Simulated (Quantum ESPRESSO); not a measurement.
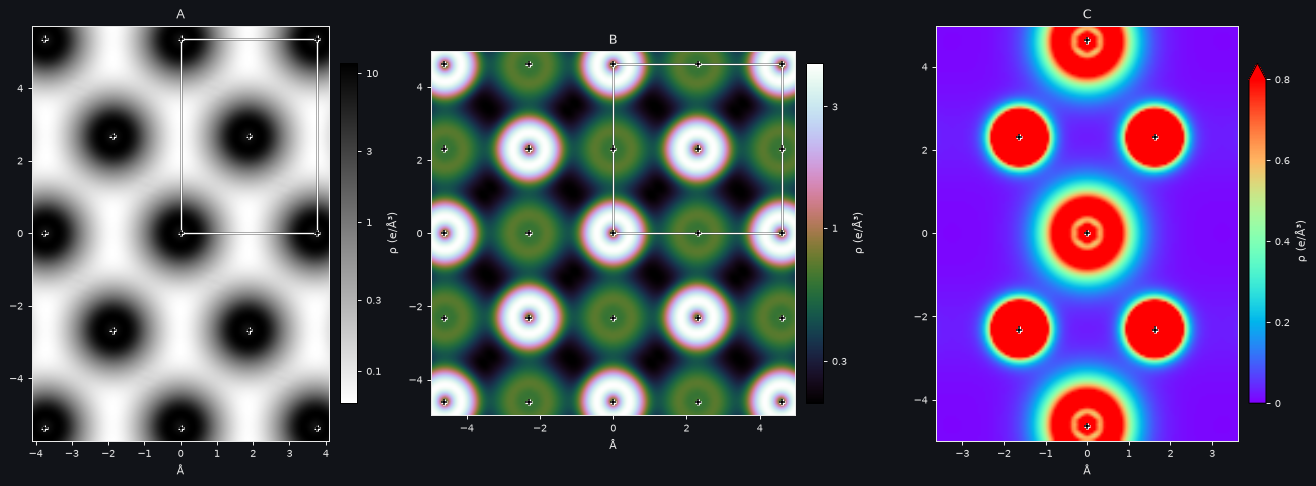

The valence electron density of 3 systems, each on a plane through atoms (crosses mark nuclei in the plane).

Method: Quantum ESPRESSO 7.5, Kohn-Sham DFT of a periodic cell, PBE, SSSP 1.3 efficiency PBE.

System 1: HfB, the (100) plane of the conventional cell. Space group Fm-3m; computed pressure about 31 GPa in this cell.

```
Hf B
1.0
     4.62000    0.00000    0.00000
     0.00000    4.62000    0.00000
     0.00000    0.00000    4.62000
Hf B
4 4
Direct
  0.50000 0.00000 0.00000
  0.00000 0.50000 0.00000
  0.00000 0.00000 0.50000
  0.50000 0.50000 0.50000
  0.00000 0.00000 0.00000
  0.50000 0.50000 0.00000
  0.50000 0.00000 0.50000
  0.00000 0.50000 0.50000
```

System 2: Hg, the (011̄) plane of the conventional cell. Space group I4/mmm; a cell that goes back to a database of computed crystals (as listed there, or changed since), not necessarily the ambient phase.

```
Hg
1.0
     3.75347    0.00000    0.00000
     0.00000    3.75347    0.00000
     0.00000    0.00000    3.83369
Hg
2
Cartesian
  0.0000 0.0000 1.9168
  1.8767 1.8767 0.0000
```

System 3: Na$_{2}$S, the (110) plane of the conventional cell. Space group Fm-3m.

```cif
data_structure
_symmetry_space_group_name_H-M 'P 1'
_symmetry_Int_Tables_number 1
_cell_length_a 6.5470
_cell_length_b 6.5470
_cell_length_c 6.5470
_cell_angle_alpha 90.000
_cell_angle_beta 90.000
_cell_angle_gamma 90.000
_cell_volume 280.63
loop_
_atom_site_label
_atom_site_type_symbol
_atom_site_fract_x
_atom_site_fract_y
_atom_site_fract_z
_atom_site_occupancy
S1 S 0.00000 0.00000 0.00000 1
S2 S 0.50000 0.50000 0.00000 1
S3 S 0.50000 0.00000 0.50000 1
S4 S 0.00000 0.50000 0.50000 1
Na1 Na 0.75000 0.25000 0.25000 1
Na2 Na 0.25000 0.75000 0.25000 1
Na3 Na 0.25000 0.25000 0.75000 1
Na4 Na 0.75000 0.75000 0.75000 1
Na5 Na 0.25000 0.25000 0.25000 1
Na6 Na 0.75000 0.75000 0.25000 1
Na7 Na 0.75000 0.25000 0.75000 1
Na8 Na 0.25000 0.75000 0.75000 1
```

Which map belongs to which system?

Answer. Panel A is system 2, Hg: the plane holds Hg. Hg–Hg (3.27 Å): ρ at the midpoint is about 0.14 e/Å³. Panel B is system 1, HfB: the plane holds Hf and B. Hf–B (2.31 Å): the density is about 0.47 e/Å³ at the midpoint. Panel C is system 3, Na$_{2}$S: the plane holds S and Na. Na–S (2.83 Å): the density is about 0.17 e/Å³ at the midpoint.

Time and hardware: 3 timed runs behind this (PBE single point) took 26 to 36 s of wall time each, on one thread of various AMD EPYC, Arm Neoverse and Intel Xeon processors. The hosts were shared with other jobs, which can slow a run.
